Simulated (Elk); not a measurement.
## TiRu: single-point calculation (part 2 of 2)

The same run, continued: TiRu (4 atoms in the cell); DFT, PBE, all-electron APW+lo, core hole, Dirac cores, scalar-relativistic bands, no spin polarisation (Elk 11.2.3 (patched build)); R·Gmax 7, 7×7×7 k-mesh. The structure derives from an entry of the Crystallography Open Database. It belongs to a series of runs on one base structure; here: hole of 0.75 electron in 2p3/2 of atom 1 (Ti).

Geometry of the input (Å; fractional positions):
```
0.0000  3.0670  3.0670
3.0670  0.0000  3.0670
3.0670  3.0670  0.0000
Ti 0.2500  0.2500  0.2500
Ti 0.7500  0.7500  0.7500
Ru 0.0000  0.0000  0.0000
Ru 0.5000  0.5000  0.5000
```

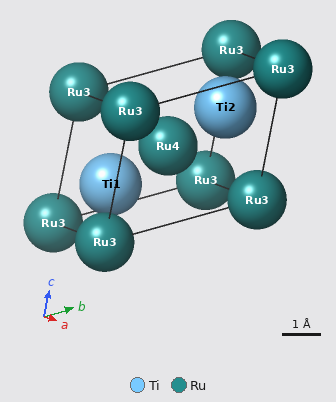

**Figure 1.** The structure as given in the input (spheres-only view of the cell of the calculation, seen slightly off an axis; atoms are numbered from 1 in the order of the input).

**INFO.OUT, continued**
```
Energies :
 Fermi                       :     0.29553374417237
 sum of occupied eigenvalues :     -6400.9161639847
 electron kinetic            :      11125.035225110
 core electron kinetic       :      10734.475301975
 Coulomb                     :     -21534.727843595
 Coulomb potential           :     -17096.186337557
 nuclear-nuclear             :     -1452.5729716305
 electron-nuclear            :     -23114.520598256
 Hartree                     :      3032.3657262917
 Madelung                    :     -12986.634674816
 xc potential                :     -429.76505153814
 exchange                    :     -343.27106498562
 correlation                 :     -6.6182100530405
 electron entropic           :    -0.21381563628502E-02
 total energy                :     -10759.584031679

Charges :
 core                        :    75.25000000
 valence                     :    56.75000000
 interstitial                :    7.154478512
 muffin-tins (core leakage)
  species : 1 (Ti_h1)
   atom 1                    :    20.92420119     ( -0.6910728381E-06)
  species : 2 (Ti)
   atom 1                    :    20.43255428     ( -0.7458479114E-06)
  species : 3 (Ru)
   atom 1                    :    41.74438301     ( -0.1015925911E-05)
   atom 2                    :    41.74438301     ( -0.1015925911E-05)
 total in muffin-tins        :    124.8455215
 total calculated charge     :    131.9993213
 total charge                :    132.0000000
 error                       :   0.6786526330E-03

RMS change in Kohn-Sham potential (target) :   0.3820814355     (  0.1000000000E-05)
Absolute change in total energy (target)   :   0.4910621518E-01 (  0.1000000000E-04)

[... loops left out ...]

┌──────────────────┐
│ Loop number : 18 │
└──────────────────┘

Energies :
 Fermi                       :     0.40119555672736
 sum of occupied eigenvalues :     -6393.3858229782
 electron kinetic            :      11141.541737506
 core electron kinetic       :      10733.715939352
 Coulomb                     :     -21549.532471724
 Coulomb potential           :     -17077.872355577
 nuclear-nuclear             :     -1452.5729716305
 electron-nuclear            :     -23163.499097122
 Hartree                     :      3066.5395970285
 Madelung                    :     -13010.596293936
 xc potential                :     -457.05520490711
 exchange                    :     -344.43374244395
 correlation                 :     -6.6120430533804
 electron entropic           :    -0.28925612423941E-02
 total energy                :     -10759.039412277

Charges :
 core                        :    75.25000000
 valence                     :    56.75000000
 interstitial                :    6.249361531
 muffin-tins (core leakage)
  species : 1 (Ti_h1)
   atom 1                    :    20.30923037     ( -0.6911061075E-06)
  species : 2 (Ti)
   atom 1                    :    20.16488153     ( -0.7459222786E-06)
  species : 3 (Ru)
   atom 1                    :    42.63826328     ( -0.1023984808E-05)
   atom 2                    :    42.63826328     ( -0.1023984808E-05)
 total in muffin-tins        :    125.7506385
 total calculated charge     :    131.9992337
 total charge                :    132.0000000
 error                       :   0.7662848679E-03

RMS change in Kohn-Sham potential (target) :   0.4790583967E-06 (  0.1000000000E-05)
Absolute change in total energy (target)   :   0.4623549103E-05 (  0.1000000000E-04)

Convergence targets achieved

┌──────────────────┐
│ Loop number : 19 │
└──────────────────┘

Energies :
 Fermi                       :     0.40119553013085
 sum of occupied eigenvalues :     -6393.3858379078
 electron kinetic            :      11141.541723123
 core electron kinetic       :      10733.715917805
 Coulomb                     :     -21549.532471131
 Coulomb potential           :     -17077.872344815
 nuclear-nuclear             :     -1452.5729716305
 electron-nuclear            :     -23163.499106978
 Hartree                     :      3066.5396074769
 Madelung                    :     -13010.596298724
 xc potential                :     -457.05521621578
 exchange                    :     -344.43374228961
 correlation                 :     -6.6120430219766
 electron entropic           :    -0.28925597592520E-02
 total energy                :     -10759.039425880

Charges :
 core                        :    75.25000000
 valence                     :    56.75000000
 interstitial                :    6.249360979
 muffin-tins (core leakage)
  species : 1 (Ti_h1)
   atom 1                    :    20.30922832     ( -0.6911063650E-06)
  species : 2 (Ti)
   atom 1                    :    20.16488221     ( -0.7459218807E-06)
  species : 3 (Ru)
   atom 1                    :    42.63826425     ( -0.1023983568E-05)
   atom 2                    :    42.63826425     ( -0.1023983568E-05)
 total in muffin-tins        :    125.7506390
 total calculated charge     :    131.9992337
 total charge                :    132.0000000
 error                       :   0.7662879955E-03

┌──────────────────────────────┐
│ Self-consistent loop stopped │
└──────────────────────────────┘

Wrote STATE.OUT
```

**File LINENGY.OUT**
```
Species : 1 (Ti_h1), atom : 1
 APW functions :
  l = 0, energy derivative = 0 :   0.1500000000
  l = 1, energy derivative = 0 :   0.1500000000
  l = 2, energy derivative = 0 :   0.1500000000
  l = 3, energy derivative = 0 :   0.1500000000
  l = 4, energy derivative = 0 :   0.1500000000
  l = 5, energy derivative = 0 :   0.1500000000
  l = 6, energy derivative = 0 :   0.1500000000
  l = 7, energy derivative = 0 :   0.1500000000
  l = 8, energy derivative = 0 :   0.1500000000
 local-orbital functions :
  l.o. = 1, l = 0, energy derivative = 0 :   0.1500000000
  l.o. = 1, l = 0, energy derivative = 1 :   0.1500000000
  l.o. = 2, l = 1, energy derivative = 0 :   0.1500000000
  l.o. = 2, l = 1, energy derivative = 1 :   0.1500000000
  l.o. = 3, l = 2, energy derivative = 0 :   0.1500000000
  l.o. = 3, l = 2, energy derivative = 1 :   0.1500000000
  l.o. = 4, l = 0, energy derivative = 0 :   0.1500000000
  l.o. = 4, l = 0, energy derivative = 0 :   -1.794795306
  l.o. = 5, l = 1, energy derivative = 0 :   0.1500000000
  l.o. = 5, l = 1, energy derivative = 0 :  -0.9097122896
  l.o. = 6, l = 2, energy derivative = 0 :   0.1500000000
  l.o. = 6, l = 2, energy derivative = 1 :   0.1500000000
  l.o. = 6, l = 2, energy derivative = 2 :   0.1500000000

Species : 2 (Ti), atom : 1
 APW functions :
  l = 0, energy derivative = 0 :   0.1500000000
  l = 1, energy derivative = 0 :   0.1500000000
  l = 2, energy derivative = 0 :   0.1500000000
  l = 3, energy derivative = 0 :   0.1500000000
  l = 4, energy derivative = 0 :   0.1500000000
  l = 5, energy derivative = 0 :   0.1500000000
  l = 6, energy derivative = 0 :   0.1500000000
  l = 7, energy derivative = 0 :   0.1500000000
  l = 8, energy derivative = 0 :   0.1500000000
 local-orbital functions :
  l.o. = 1, l = 0, energy derivative = 0 :   0.1500000000
  l.o. = 1, l = 0, energy derivative = 1 :   0.1500000000
  l.o. = 2, l = 1, energy derivative = 0 :   0.1500000000
  l.o. = 2, l = 1, energy derivative = 1 :   0.1500000000
  l.o. = 3, l = 2, energy derivative = 0 :   0.1500000000
  l.o. = 3, l = 2, energy derivative = 1 :   0.1500000000
  l.o. = 4, l = 0, energy derivative = 0 :   0.1500000000
  l.o. = 4, l = 0, energy derivative = 0 :   -1.705949301
  l.o. = 5, l = 1, energy derivative = 0 :   0.1500000000
  l.o. = 5, l = 1, energy derivative = 0 :  -0.8277986728
  l.o. = 6, l = 2, energy derivative = 0 :   0.1500000000
  l.o. = 6, l = 2, energy derivative = 1 :   0.1500000000
  l.o. = 6, l = 2, energy derivative = 2 :   0.1500000000

Species : 3 (Ru), atom : 1
 APW functions :
  l = 0, energy derivative = 0 :   0.1500000000
  l = 1, energy derivative = 0 :   0.1500000000
  l = 2, energy derivative = 0 :   0.1500000000
  l = 3, energy derivative = 0 :   0.1500000000
  l = 4, energy derivative = 0 :   0.1500000000
  l = 5, energy derivative = 0 :   0.1500000000
  l = 6, energy derivative = 0 :   0.1500000000
  l = 7, energy derivative = 0 :   0.1500000000
  l = 8, energy derivative = 0 :   0.1500000000
 local-orbital functions :
  l.o. = 1, l = 0, energy derivative = 0 :   0.1500000000
  l.o. = 1, l = 0, energy derivative = 1 :   0.1500000000
  l.o. = 2, l = 1, energy derivative = 0 :   0.1500000000
  l.o. = 2, l = 1, energy derivative = 1 :   0.1500000000
  l.o. = 3, l = 2, energy derivative = 0 :   0.1500000000
  l.o. = 3, l = 2, energy derivative = 1 :   0.1500000000
  l.o. = 4, l = 0, energy derivative = 0 :   0.1500000000
  l.o. = 4, l = 0, energy derivative = 0 :   -2.282908194
  l.o. = 5, l = 1, energy derivative = 0 :   0.1500000000
  l.o. = 5, l = 1, energy derivative = 0 :   -1.178826009
  l.o. = 6, l = 2, energy derivative = 0 :   0.1500000000
  l.o. = 6, l = 2, energy derivative = 0 :   0.4025356649

Species : 3 (Ru), atom : 2
 APW functions :
  l = 0, energy derivative = 0 :   0.1500000000
  l = 1, energy derivative = 0 :   0.1500000000
  l = 2, energy derivative = 0 :   0.1500000000
  l = 3, energy derivative = 0 :   0.1500000000
  l = 4, energy derivative = 0 :   0.1500000000
  l = 5, energy derivative = 0 :   0.1500000000
  l = 6, energy derivative = 0 :   0.1500000000
  l = 7, energy derivative = 0 :   0.1500000000
  l = 8, energy derivative = 0 :   0.1500000000
 local-orbital functions :
  l.o. = 1, l = 0, energy derivative = 0 :   0.1500000000
  l.o. = 1, l = 0, energy derivative = 1 :   0.1500000000
  l.o. = 2, l = 1, energy derivative = 0 :   0.1500000000
  l.o. = 2, l = 1, energy derivative = 1 :   0.1500000000
  l.o. = 3, l = 2, energy derivative = 0 :   0.1500000000
  l.o. = 3, l = 2, energy derivative = 1 :   0.1500000000
  l.o. = 4, l = 0, energy derivative = 0 :   0.1500000000
  l.o. = 4, l = 0, energy derivative = 0 :   -2.282908194
  l.o. = 5, l = 1, energy derivative = 0 :   0.1500000000
  l.o. = 5, l = 1, energy derivative = 0 :   -1.178826009
  l.o. = 6, l = 2, energy derivative = 0 :   0.1500000000
  l.o. = 6, l = 2, energy derivative = 0 :   0.4025356649
```

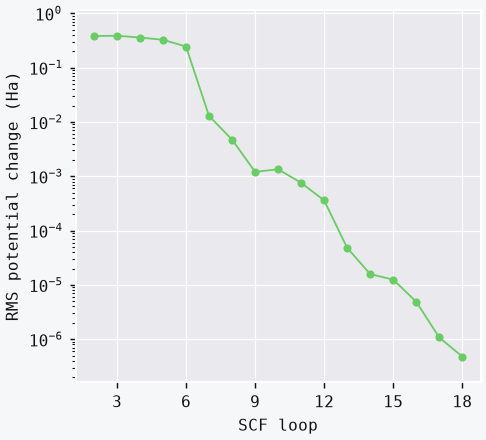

**Figure 2.** Convergence of the self-consistent field: RMS potential change against the SCF loop. The residual falls almost steadily, with no more than small rises.

**Key numbers**

```json
{"quantity": "outcome", "value": "converged"}
{"quantity": "space group (tolerance 0.01 Å)", "value": "Pm-3m (221)"}
{"quantity": "total energy", "value": "−10759.039426 hartree"}
{"quantity": "Fermi energy", "value": "0.401196 hartree"}
{"quantity": "wall time", "value": "16 s"}
{"quantity": "peak memory", "value": "0.07 GiB"}
```

Hardware used: one thread of Intel Xeon Platinum 8488C (Sapphire Rapids). The host was shared with other jobs.
